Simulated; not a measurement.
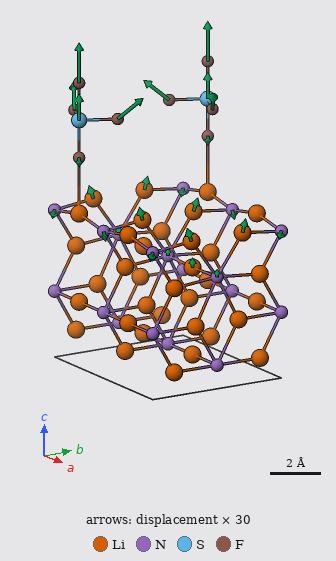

A constrained relaxation of a slab of composition Li24SN8F6 (cut from the P6/mmm phase). The starting structure is drawn; green arrows show the displacements, magnified 30 times.

The picture is a ball-and-stick view of the cell of the calculation, outlined in the plane, without the vacuum, seen from a free direction.

Case: 1 SF6 a cell, upright, over a top Li site. The slab is the (1 1 0) face of Li3N with SF6 on it. 16 atoms are held fixed.

These are results of DFT PBE+D3(BJ), scalar-relativistic, plane waves, PAW, not measurements.

Input
```yaml
crystal:
  lattice:
    - [7.551662726, 0.0, 0.0]
    - [0.0, 6.1568090934, 0.0]
    - [0.0, 0.0, 26.4919530811]
  atoms:
    - { symbol: Li, position: [0.25, 0.5, 0.3019784904] }
    - { symbol: Li, position: [0.75, 0.5, 0.3019784904] }
    - { symbol: Li, position: [0.0, 0.1666666667, 0.3019784904] }
    - { symbol: Li, position: [0.5, 0.1666666667, 0.3019784904] }
    - { symbol: Li, position: [0.0, 0.8333333333, 0.3019784904] }
    - { symbol: Li, position: [0.5, 0.8333333333, 0.3019784904] }
    - { symbol: "N", position: [0.0, 0.5, 0.3019784904] }
    - { symbol: "N", position: [0.5, 0.5, 0.3019784904] }
    - { symbol: Li, position: [0.25, 0.0, 0.3690674547] }
    - { symbol: Li, position: [0.75, 0.0, 0.3690674547] }
    - { symbol: Li, position: [0.0, 0.6666666667, 0.3690674547] }
    - { symbol: Li, position: [0.5, 0.6666666667, 0.3690674547] }
    - { symbol: Li, position: [0.0, 0.3333333333, 0.3690674547] }
    - { symbol: Li, position: [0.5, 0.3333333333, 0.3690674547] }
    - { symbol: "N", position: [0.0, 0.0, 0.3690674547] }
    - { symbol: "N", position: [0.5, 0.0, 0.3690674547] }
    - { symbol: Li, position: [0.25, 0.5, 0.440676846] }
    - { symbol: Li, position: [0.75, 0.5, 0.440676846] }
    - { symbol: Li, position: [0.0, 0.1674676743, 0.435961354] }
    - { symbol: Li, position: [0.5, 0.1674676743, 0.435961354] }
    - { symbol: Li, position: [0.0, 0.8325323257, 0.435961354] }
    - { symbol: Li, position: [0.5, 0.8325323257, 0.435961354] }
    - { symbol: "N", position: [0.0, 0.5, 0.4425829636] }
    - { symbol: "N", position: [0.5, 0.5, 0.4425829636] }
    - { symbol: Li, position: [0.25, 0.0, 0.509619285] }
    - { symbol: Li, position: [0.75, 0.0, 0.509619285] }
    - { symbol: Li, position: [0.0, 0.6985552582, 0.5062077456] }
    - { symbol: Li, position: [0.5, 0.6985552582, 0.5062077456] }
    - { symbol: Li, position: [0.0, 0.3014447418, 0.5062077456] }
    - { symbol: Li, position: [0.5, 0.3014447418, 0.5062077456] }
    - { symbol: "N", position: [0.0, 0.0, 0.4982344229] }
    - { symbol: "N", position: [0.5, 0.0, 0.4982344229] }
    - { symbol: S, position: [0.25, 0.0, 0.6583436916] }
    - { symbol: F, position: [0.25, 0.0, 0.7179844434] }
    - { symbol: F, position: [0.25, 0.0, 0.5987029397] }
    - { symbol: F, position: [0.060210242, 0.108016121, 0.6583436916] }
    - { symbol: F, position: [0.439789758, -0.108016121, 0.6583436916] }
    - { symbol: F, position: [0.1619353366, -0.2327875073, 0.6583436916] }
    - { symbol: F, position: [0.3380646634, 0.2327875073, 0.6583436916] }
basis:
  ecutwfc: 420
kpoints:
  mp_grid: { grid: [2, 3, 1] }
hamiltonian:
  xc: pbe
  dispersion: d3bj
scf:
  occupations: { method: gaussian, width: 0.05 }
output:
  forces: true
  eigenvalues: true
  write_density: true
  write_potential: true
  elf: true
  volumetric_format: npy
relax:
  adjacent_minimum: "off"
  f_tol: 0.04
  max_steps: 100
  constraints: [{ sites: [0, 1, 2, 3, 4, 5, 6, 7, 8, 9, 10, 11, 12, 13, 14, 15] }]
efield:
  axis: 3
  dipole_correction: true
  ramp_width: 0.04
```

Run as
```bash
dft run input.yaml --threads 4 --pin off --max-ram 12288MiB --backend cpu --events-out ev --progress --plain --runs-dir out
```

Atoms of which element are displaced furthest, and by how much?

Answer. Fluorine: up to 0.057 Å, against 0.038 Å for sulfur.

Describe the change and its energy.

Answer. The largest move is that of F34, 0.057 Å along the normal (+c). Largest moves by element: F 0.057 Å, S 0.038 Å, Li 0.021 Å, N 0.015 Å. The cell doesn't change. Some distances before and after: S33–F35 1.580 → 1.632 Å, S33–F38 1.580 → 1.616 Å, S33–F36 1.580 → 1.612 Å, S33–F34 1.580 → 1.599 Å. Among the angles between lasting bonds that change: Li28–N32–Li30 167.0° → 164.9°. After 5 accepted moves (6 points after the start) the energy has fallen by 79.9 meV per cell of the calculation. The largest force component goes from 0.82 to 0.013 eV/Å. The line search rejected the trial step at point 3 of the run.

Limits of the set-up: the periodic images lie only 6.2 Å apart, so the values are limited by the cell's size.

Time and hardware: the PBE+D3(BJ) relaxation behind this (39 atoms in its input) took 2.3 min of wall time on 4 threads of Intel Xeon Platinum 8488C (Sapphire Rapids), with a peak memory of 2.5 GiB. The host was shared, and the program was a development build.
